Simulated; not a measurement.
**Band-structure calculation, with input and output: BN (part 2 of 2)**

BN (P6₃/mmc, 4 atoms in the cell); DFT, HSE06, plane waves, PAW, no spin polarisation; cutoff 420 eV, 9×9×4 k-mesh, fixed occupations. The structure derives from an entry of the Crystallography Open Database. The geometry comes from this level: r2scan-rvv10 (a point of a series of strains). It belongs to a series of runs on one base structure; here: epitaxial_xy strain -5.5%.

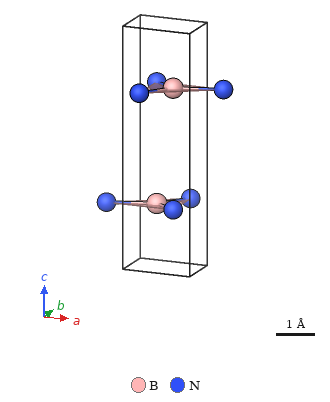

Fig. 1: The input geometry (polyhedral view of the cell of the calculation, seen slightly off an axis; polyhedra are completed across the faces of the cell).

### File bands.tsv
```
# k_distance	band_0	band_1	band_2	band_3	band_4	band_5	band_6	band_7	band_8	band_9	band_10	band_11	band_12
# fermi_ev = 5.207399
# lock_threshold_ev = 1e-6
# [0, 0, 0] at k_distance = 0.000000
# [0.5, 0, 0] at k_distance = 1.534484
# [0.3333333333, 0.3333333333, 0] at k_distance = 2.420419
# [0, 0, 0.5] at k_distance = 4.256584
# [0.5, 0, 0.5] at k_distance = 5.791068
# [0.3333333333, 0.3333333333, 0.5] at k_distance = 6.677003
# [0.307292, 0.309896, 0] at k_distance = 7.176291
# [0, 0.5, 0] at k_distance = 8.000642
# levels_relative_to = fermi_ev
# free_energy_ev = -1084.224496
# largest_residual_norms_ev = 2.496e-4 2.781e-4 3.817e-4 5.296e-4 5.025e-4 4.375e-4 5.222e-4 3.376e-4 5.166e-4 9.139e-4 7.607e-4 1.567e-3 1.590e-3
0.000000	-20.764881	-20.430625	-7.849727	-5.498214	-1.394074	-1.394074	-1.357436	-1.357436	6.431692	12.700801	14.867485	14.867485	15.001002
1.534484	-16.731648	-16.663904	-10.605119	-10.559558	-4.969405	-4.906052	-1.757445	-0.655910	5.829695	7.528525	12.624610	13.524629	14.859405
2.420419	-15.901438	-15.901438	-9.883232	-9.724615	-8.193886	-8.193886	-0.071263	-0.071263	6.738671	6.738671	12.507709	16.197947	16.197947
4.256584	-20.603244	-20.603244	-6.794676	-6.794676	-1.376161	-1.376161	-1.376161	-1.376161	9.230345	9.230345	14.933173	14.933173	14.933173
5.791068	-16.697190	-16.697190	-10.588975	-10.588975	-4.937659	-4.937659	-1.189750	-1.189750	6.399486	6.399486	13.401448	13.401448	16.209911
6.677003	-15.901247	-15.901247	-9.804874	-9.804874	-8.201365	-8.201365	0.000000	0.000000	6.502679	6.502679	13.899429	13.899429	17.324392
7.176291	-16.009023	-15.964146	-9.865951	-9.729266	-8.025858	-8.023385	-0.432605	0.047118	6.671168	6.973676	12.722161	15.261473	16.732153
8.000642	-16.731648	-16.663904	-10.605119	-10.559558	-4.969405	-4.906052	-1.757445	-0.655910	5.829695	7.528525	12.624610	13.524629	14.859405
```

### File v_z.tsv
```
# z_ang	v_es[eV]	v_tot[eV]
# format = dft-planar-average/11
# xc	hse06
# density_cutoff_ev	1680
# datasets	B=:simpson_from_first_knot:soft:fock:shift=0	N=:simpson_from_first_knot:soft:fock:shift=0
# lattice	2.364050880	0.000000000	0.000000000
# lattice	-1.182025440	2.047328118	0.000000000
# lattice	0.000000000	0.000000000	6.522671993
# sites	4
# site	5	-0.000000000	1.364885412	1.630667998
# site	5	1.182025440	0.682442706	4.892003995
# site	7	-0.000000000	1.364885412	4.892003995
# site	7	1.182025440	0.682442706	1.630667998
0.000000	1.109304e1	6.206006e0
0.144948	1.102289e1	6.838458e0
0.289897	1.081969e1	6.253008e0
0.434845	1.040473e1	4.788267e0
0.579793	9.687697e0	3.192024e0
0.724741	8.481077e0	7.155966e-1
0.869690	6.539684e0	-2.376925e0
1.014638	2.518887e0	-7.727092e0
1.159586	-3.978763e0	-1.530679e1
1.304534	-1.124902e1	-2.364945e1
1.449483	-1.707306e1	-3.014260e1
1.594431	-1.983172e1	-3.325780e1
1.739379	-1.889597e1	-3.218028e1
1.884327	-1.446682e1	-2.726200e1
2.029276	-7.659281e0	-1.953905e1
2.174224	-4.966220e-1	-1.130116e1
2.319172	4.875282e0	-4.717054e0
2.464121	7.664411e0	-6.564978e-1
2.609069	9.144877e0	2.002058e0
2.754017	1.009998e1	4.113399e0
2.898965	1.064019e1	5.471119e0
3.043914	1.094299e1	6.823960e0
3.188862	1.107391e1	6.444211e0
3.333810	1.107391e1	6.444211e0
3.478758	1.094299e1	6.823960e0
3.623707	1.064019e1	5.471119e0
3.768655	1.009998e1	4.113399e0
3.913603	9.144877e0	2.002058e0
4.058551	7.664411e0	-6.564978e-1
4.203500	4.875282e0	-4.717054e0
4.348448	-4.966220e-1	-1.130116e1
4.493396	-7.659281e0	-1.953905e1
4.638345	-1.446682e1	-2.726200e1
4.783293	-1.889597e1	-3.218028e1
4.928241	-1.983172e1	-3.325780e1
5.073189	-1.707306e1	-3.014260e1
5.218138	-1.124902e1	-2.364945e1
5.363086	-3.978763e0	-1.530679e1
5.508034	2.518887e0	-7.727092e0
5.652982	6.539684e0	-2.376925e0
5.797931	8.481077e0	7.155966e-1
5.942879	9.687697e0	3.192024e0
6.087827	1.040473e1	4.788267e0
6.232775	1.081969e1	6.253008e0
6.377724	1.102289e1	6.838458e0
```

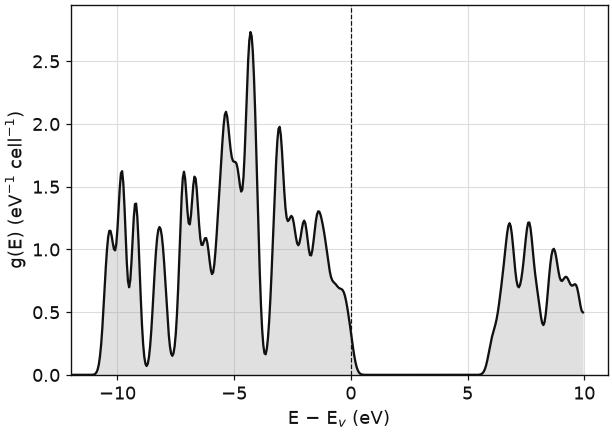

Fig. 2: Density of states (the curve is built from the levels of the k mesh with Gaussians 0.4 eV wide, which also blur the band edges), with energies from the valence-band top. There is a gap of 6.01 eV on the k-point mesh. Small ripples come from the finite k-point mesh.

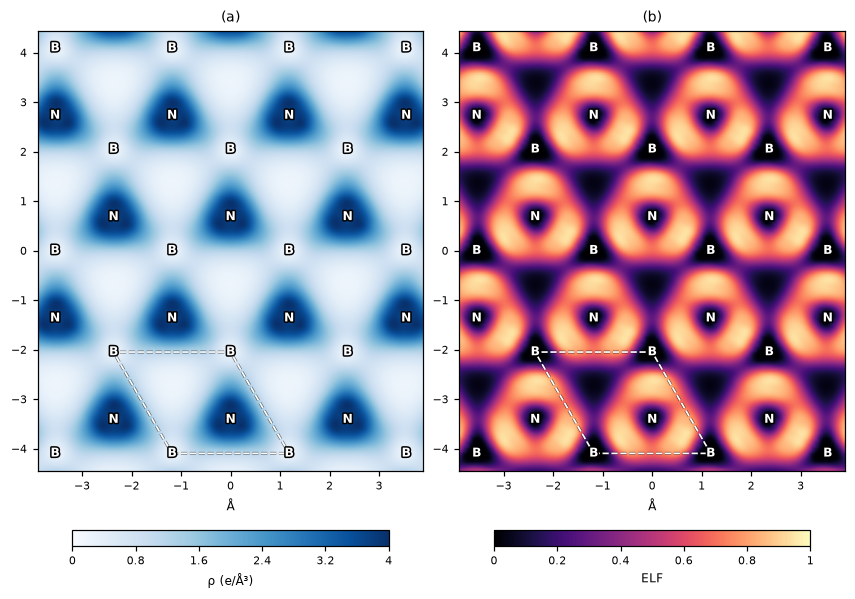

Fig. 3: (a) valence charge density (pseudo); (b) electron localisation function on the (001) plane of the conventional cell. The section cuts through B and N sites. B–N (1.36 Å): ρ is about 2.2 e/Å³ halfway; the ELF peaks at about 0.95 between the atoms, which marks a shared but strongly polarised pair. Away from the nuclei the density in this plane falls to 0.19 e/Å³ at its lowest. The plotted fields are those of the smooth pseudo-waves, so they aren't physical inside the PAW spheres.

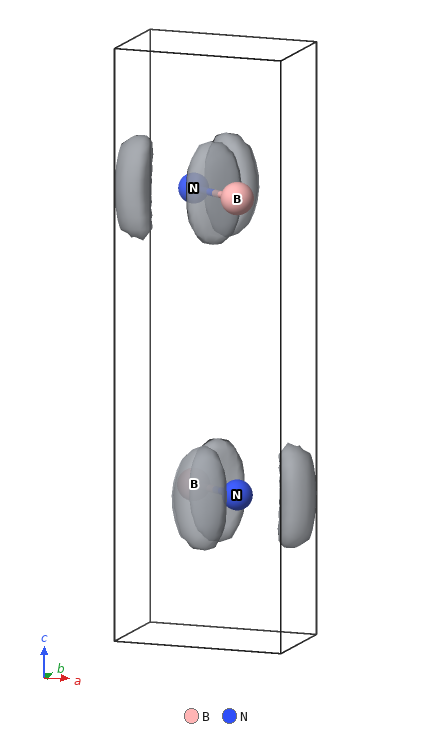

Fig. 4: Isosurface of the ELF at 0.85 (grey), seen at an oblique angle. Only the valence region is drawn (cores and ρ < 0.01 e/Å³ removed). Sticks mark near contacts. The outline is the cell set on symmetry axes. The ELF exceeds this value in six regions between bonded B–N atoms (shared pairs), counted in one cell of 4 atoms.

The run was set up as follows.

### Input file
```yaml
crystal:
  lattice:
    - [2.3640508801, 0.0, 0.0]
    - [-1.1820254401, 2.047328118, 0.0]
    - [0.0, 0.0, 6.5226719932]
  atoms:
    - { symbol: B, position: [0.3333333333, 0.6666666667, 0.25] }
    - { symbol: B, position: [0.6666666667, 0.3333333333, 0.75] }
    - { symbol: "N", position: [0.3333333333, 0.6666666667, 0.75] }
    - { symbol: "N", position: [0.6666666667, 0.3333333333, 0.25] }
kpoints:
  mp_grid: { grid: [9, 9, 4] }
  band_path:
    path:
      - [0.0, 0.0, 0.0]
      - [0.5, 0.0, 0.0]
      - [0.3333333333, 0.3333333333, 0.0]
      - [0.0, 0.0, 0.5]
      - [0.5, 0.0, 0.5]
      - [0.3333333333, 0.3333333333, 0.5]
      - [0.307292, 0.309896, 0.0]
      - [0.0, 0.5, 0.0]
    npoints: 1
hamiltonian:
  xc: hse06
scf:
  occupations: { method: fixed }
  n_extra_bands: 5
output:
  forces: true
  stress: true
  eigenvalues: true
  write_density: true
  write_potential: true
  elf: true
  volumetric_format: npy
```

Run as:
```bash
dft run input.yaml --threads 4 --pin off --max-ram 4608MiB --backend cpu --events-out ev --progress --plain --runs-dir out
```

### Results in brief

```tsv
quantity	value
outcome	converged
space group (tolerance 0.01 Å)	P6₃/mmc (194)
electrons treated	16
free energy	−1084.2245 eV
Fermi energy	5.207 eV
gap on the k-point mesh	6.01 eV
pressure	53.48 GPa
largest force (length of the vector)	under 0.001 eV/Å
hardware	4 threads of Intel Xeon @ 2.70GHz, 189 GiB of memory available, shared host
wall time	71 s (CPU time 2.9 min)
peak memory	1.2 GiB
```

### Notes

Warnings of the run: the exchange loop's threshold is looser than advised for the stress; the SCF threshold is looser than advised for the printed stress.
